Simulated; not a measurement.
# What a change does: single-point calculation on Al2O3

System: Al2O3 (10 atoms in the cell).
Method of run 1: Kohn-Sham DFT of a periodic cell, PBE, built-in PAW, no spin polarisation.

The structure derives from a Materials Project entry. Text and figures count atoms from 1; the logs count them from 0 in places.

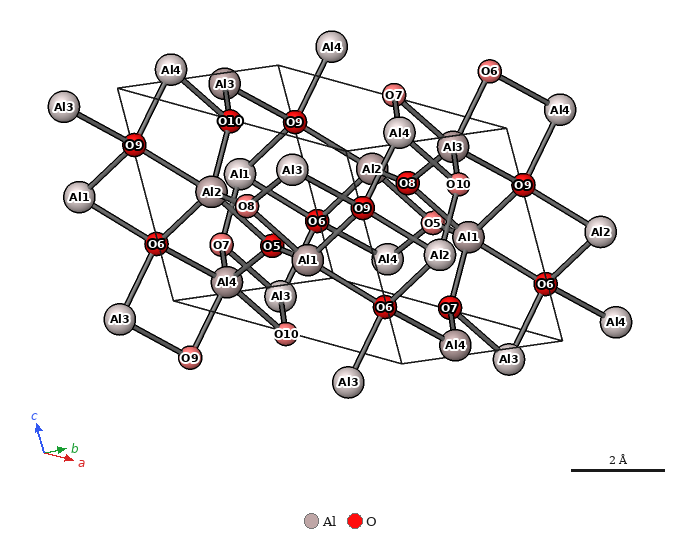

Figure 1. The structure (ball-and-stick view of the cell of the calculation, seen at an oblique angle; neighbours outside the cell are drawn fainter; atoms are numbered from 1 in the order of the input). An atom can appear more than once, as a periodic image. Near neighbours in the periodic cell (some may lie outside the picture): Al has 5 O at 1.78 to 2.02 Å; O has 3 Al at 1.78 to 1.89 Å; O has 4 Al at 1.88 to 2.02 Å.

## Input file, run 1
```yaml
crystal:
  lattice:
    - [4.4334771845, -2.8698963189, 0.0]
    - [4.4334771845, 2.8698963189, 0.0]
    - [-2.1885524425, 0.0, 4.657856567]
  atoms:
    - { symbol: Al, position: [0.742024, 0.927251, 0.418957] }
    - { symbol: Al, position: [0.257976, 0.072749, 0.581043] }
    - { symbol: Al, position: [0.927251, 0.742024, 0.918957] }
    - { symbol: Al, position: [0.072749, 0.257976, 0.081043] }
    - { symbol: O, position: [0.392686, 0.180622, 0.354953] }
    - { symbol: O, position: [0.957358, 0.042642, 0.25] }
    - { symbol: O, position: [0.819378, 0.607314, 0.145047] }
    - { symbol: O, position: [0.607314, 0.819378, 0.645047] }
    - { symbol: O, position: [0.042642, 0.957358, 0.75] }
    - { symbol: O, position: [0.180622, 0.392686, 0.854953] }
hamiltonian:
  xc: pbe
  pseudopotentials: { kind: paw }
kpoints:
  mp_grid: { grid: [3, 3, 3] }
scf:
  occupations: { method: fermi_dirac, width: 0.05 }
output:
  forces: true
  stress: true
  eigenvalues: true
```

Launched with:
```bash
dft run input.yaml --threads 4 --pin off --max-ram 11264MiB --backend cpu --events-out ev --progress --plain --runs-dir out
```

Hardware: 4 threads of Arm Neoverse V1, 24 GiB of memory available, shared host.

## Output, shortened to warnings, some set-up lines, iterations and results (run 1)
```
Basis set: ecut = 420 eV, 2313 PW (Γ), exchange–correlation on 72×72×72 points (8 copies of the dense FFT grid, shifted against one another)
Symmetry: 4 space group operations
k-points: 10 of 27
Initial density: superposition of atomic densities (neutral atoms: chi_scale 0, normalization atom), corrected by the library's trained network
[...]
SCF iter   1: F=—  HF=-5568.663728 eV  |F-HF|=—  |Δ(HF+E_count)|=         —  Δρ=2.27e-3  dr2=4.21e-3  ethr=1.77e-3  ⟨swp⟩=6.8  Hψ=1772  notcnv=0  defer=2
SCF iter   2: F=—  HF=-5568.665456 eV  |F-HF|=—  |Δ(HF+E_count)|=   1.73e-3  Δρ=1.17e-3  dr2=9.31e-4  ethr=8.78e-6  ⟨swp⟩=2.0  Hψ=642  notcnv=0  defer=17
SCF iter   3: F=—  HF=-5568.666135 eV  |F-HF|=—  |Δ(HF+E_count)|=   6.79e-4  Δρ=5.52e-4  dr2=2.67e-4  ethr=1.94e-6  ⟨swp⟩=2.7  Hψ=531  notcnv=0  defer=1
SCF iter   4: F=—  HF=-5568.666420 eV  |F-HF|=—  |Δ(HF+E_count)|=   2.85e-4  Δρ=1.02e-4  dr2=1.14e-5  ethr=5.57e-7  ⟨swp⟩=2.0  Hψ=475  notcnv=0  defer=1
SCF iter   5: F=—  HF=-5568.666427 eV  |F-HF|=—  |Δ(HF+E_count)|=   7.89e-6  Δρ=2.39e-5  dr2=4.83e-7  ethr=2.37e-8  ⟨swp⟩=2.0  Hψ=488  notcnv=0  defer=1
SCF iter   6: F=—  HF=-5568.666428 eV  |F-HF|=—  |Δ(HF+E_count)|=   6.71e-7  Δρ=2.08e-5  dr2=3.88e-7  ethr=2.08e-10  ⟨swp⟩=9.1  Hψ=1621  notcnv=0
SCF iter   7: F=-5568.666428 eV  HF=-5568.666428 eV  |F-HF|=1.37e-8  |Δ(HF+E_count)|=   5.91e-8  Δρ=4.44e-6  dr2=1.55e-8  ethr=2.08e-10  ⟨swp⟩=3.1  Hψ=1327  notcnv=0
SCF 1 converged in 7 iterations: F = -5568.666428 eV  dr2 = 1.55e-8
SCF converged after 7 iterations
Free energy (F): -5568.666428 eV
Harris-Foulkes:  -5568.666428 eV  (|F-HF|=1.37e-8)
Internal energy: -5568.666428 eV  (E = F + TS)
E sigma→0 (E₀):  -5568.666428 eV
Fermi energy:    5.907430 eV
--- Per-component energies (eV) ---
  E_band       = -123.709990
  E_kinetic    = 1172.570608
  E_local      = -2772.068875  (includes V_loc(G=0)·N_el)
  E_nonlocal   = 325.259326
  E_hartree    = 1037.326861
  E_xc         = -609.492127
  E_vxc        = -691.066358  (∫ρ·V_xc dr)
  E_paw        = -2821.593585  (= ΣΔE_a)
  E_vpaw       = -233.076376  (= ΣTr[D̂ρ^β])
  E_aug_tail   = 0.015038  (compensation charges beyond the density's cutoff)
  E_ewald      = -1900.683675
  E_smearing   = -0.000000  (= −TS)
  E_closure    = 0.000000  (closes the sum)
  Σ components = -5568.666428   (vs F -5568.666428, Δ=0.00e0)
--- Forces (eV/Å), atoms counted from 1 ---
  atom   1  Al     0.00849912    -0.03850484     0.01833620
  atom   2  Al    -0.00849912     0.03850484    -0.01833620
  atom   3  Al     0.00849912     0.03850484     0.01833620
  atom   4  Al    -0.00849912    -0.03850484    -0.01833620
  atom   5  O      0.02967154    -0.03231760    -0.01986601
  atom   6  O      0.00000000    -0.00734402     0.00000000
  atom   7  O     -0.02967154    -0.03231760     0.01986601
  atom   8  O     -0.02967154     0.03231760     0.01986601
  atom   9  O      0.00000000     0.00734402     0.00000000
  atom  10  O      0.02967154     0.03231760    -0.01986601
  max |Σ_I F_I| component: 0.00e0 eV/Å
--- Stress (GPa, compression-positive) ---
        0.482649       0.000000       0.154653
        0.000000       0.609242       0.000000
        0.154640       0.000000       0.858695
  P = ⅓ Tr σ = 0.6502 GPa (6.502 kbar)
```

For run 2 the input was changed thus:
```diff
-  mp_grid: { grid: [3, 3, 3] }
+  mp_grid: { grid: [6, 6, 6] }
+basis:
+  ecutwfc: "250 eV"
```

How does run 2 compare with run 1?

The free energy of run 2 is 1121.8 meV per atom higher, the joint effect of these numerical settings. The gap on the mesh goes from 4.60 to 4.41 eV. The pressure goes from 0.65 to 3.90 GPa. The largest force goes from 0.048 to 0.455 eV/Å. The number of SCF iterations is the same. The irreducible k-points go from 10 to 68. The plane waves at Γ go from 2313 to 1063.

## Output, shortened to warnings, some set-up lines, iterations and results (run 2)
```
Warning: basis.ecutwfc = 250 eV is below the records' recommended 420 eV, and the density's cutoff is lower with it unless basis.ecutrho_ratio is high enough to keep the records' density cutoff: compare with a run at a higher cutoff
Basis set: ecut = 250 eV, 1063 PW (Γ), exchange–correlation on 60×60×54 points (8 copies of the dense FFT grid, shifted against one another)
Symmetry: 4 space group operations
k-points: 68 of 216
Initial density: superposition of atomic densities (neutral atoms: chi_scale 0, normalization atom), corrected by the library's trained network
[...]
SCF iter   1: F=—  HF=-5557.653630 eV  |F-HF|=—  |Δ(HF+E_count)|=         —  Δρ=5.16e-2  dr2=9.71e-1  ethr=1.77e-3  ⟨swp⟩=6.8  Hψ=11874  notcnv=0  defer=29
SCF iter   2: F=—  HF=-5557.417669 eV  |F-HF|=—  |Δ(HF+E_count)|=   2.36e-1  Δρ=1.77e-2  dr2=9.16e-2  ethr=1.77e-3  ⟨swp⟩=2.4  Hψ=4563  notcnv=0  defer=289
SCF iter   3: F=—  HF=-5557.439753 eV  |F-HF|=—  |Δ(HF+E_count)|=   2.21e-2  Δρ=8.84e-3  dr2=2.08e-2  ethr=1.91e-4  ⟨swp⟩=2.0  Hψ=2414  notcnv=0  defer=221
SCF iter   4: F=—  HF=-5557.448023 eV  |F-HF|=—  |Δ(HF+E_count)|=   8.27e-3  Δρ=2.37e-4  dr2=4.19e-5  ethr=4.33e-5  ⟨swp⟩=2.1  Hψ=3630  notcnv=0  defer=221
SCF iter   5: F=—  HF=-5557.448084 eV  |F-HF|=—  |Δ(HF+E_count)|=   6.17e-5  Δρ=1.29e-4  dr2=1.59e-5  ethr=8.74e-8  ⟨swp⟩=2.0  Hψ=3665  notcnv=0  defer=221
SCF iter   6: F=—  HF=-5557.448084 eV  |F-HF|=—  |Δ(HF+E_count)|=   4.93e-7  Δρ=2.23e-5  dr2=6.43e-7  ethr=3.31e-8  ⟨swp⟩=2.0  Hψ=3215  notcnv=0  defer=221
SCF iter   7: F=-5557.448084 eV  HF=-5557.448084 eV  |F-HF|=5.56e-8  |Δ(HF+E_count)|=   6.25e-7  Δρ=6.37e-6  dr2=6.73e-8  ethr=2.08e-10  ⟨swp⟩=11.5  Hψ=10881  notcnv=0
SCF 1 converged in 7 iterations: F = -5557.448084 eV  dr2 = 6.73e-8
SCF converged after 7 iterations
Free energy (F): -5557.448084 eV
Harris-Foulkes:  -5557.448084 eV  (|F-HF|=5.56e-8)
Internal energy: -5557.448084 eV  (E = F + TS)
E sigma→0 (E₀):  -5557.448084 eV
Fermi energy:    5.904944 eV
--- Per-component energies (eV) ---
  E_band       = -126.699857
  E_kinetic    = 1215.812891
  E_local      = -2753.175795  (includes V_loc(G=0)·N_el)
  E_nonlocal   = 283.940927
  E_hartree    = 1026.312119
  E_xc         = -622.831744
  E_vxc        = -708.273873  (∫ρ·V_xc dr)
  E_paw        = -2806.904240  (= ΣΔE_a)
  E_vpaw       = -217.711101  (= ΣTr[D̂ρ^β])
  E_aug_tail   = 0.081432  (compensation charges beyond the density's cutoff)
  E_ewald      = -1900.683675
  E_smearing   = -0.000000  (= −TS)
  E_closure    = -0.000000  (closes the sum)
  Σ components = -5557.448084   (vs F -5557.448084, Δ=0.00e0)
--- Forces (eV/Å), atoms counted from 1 ---
  atom   1  Al     0.25306956    -0.06648552     0.06499646
  atom   2  Al    -0.25306956     0.06648552    -0.06499646
  atom   3  Al     0.25306956     0.06648552     0.06499646
  atom   4  Al    -0.25306956    -0.06648552    -0.06499646
  atom   5  O      0.42212549     0.16938003     0.00942704
  atom   6  O      0.00000000     0.38643429     0.00000000
  atom   7  O     -0.42212549     0.16938003    -0.00942704
  atom   8  O     -0.42212549    -0.16938003    -0.00942704
  atom   9  O      0.00000000    -0.38643429     0.00000000
  atom  10  O      0.42212549    -0.16938003     0.00942704
  max |Σ_I F_I| component: 5.55e-17 eV/Å
--- Stress (GPa, compression-positive) ---
        2.450163       0.000000       1.554741
        0.000000       5.133463       0.000000
        1.554730       0.000000       4.109801
  P = ⅓ Tr σ = 3.8978 GPa (38.978 kbar)
```

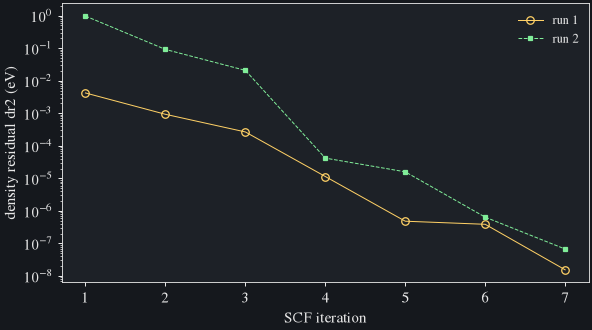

Figure 2. Convergence of the two runs: density residual dr2 against the SCF iteration. Run 1 takes 7 iterations in all, and run 2 takes 7.

## The two runs side by side

| quantity | run 1 | run 2 |
| --- | --- | --- |
| outcome | converged | converged |
| free energy per atom (eV) | −556.8666 | −555.7448 |
| gap on the mesh (eV) | 4.60 | 4.41 |
| pressure (GPa) | 0.65 | 3.90 |
| largest force (eV/Å) | 0.048 | 0.455 |
| SCF iterations | 7 | 7 |
| irreducible k-points | 10 | 68 |
| plane waves at Γ | 2313 | 1063 |
| wall time (shared host) | 0.96 s | 2.4 s |

For run 2: Warnings: the cutoff is below the recommended one.
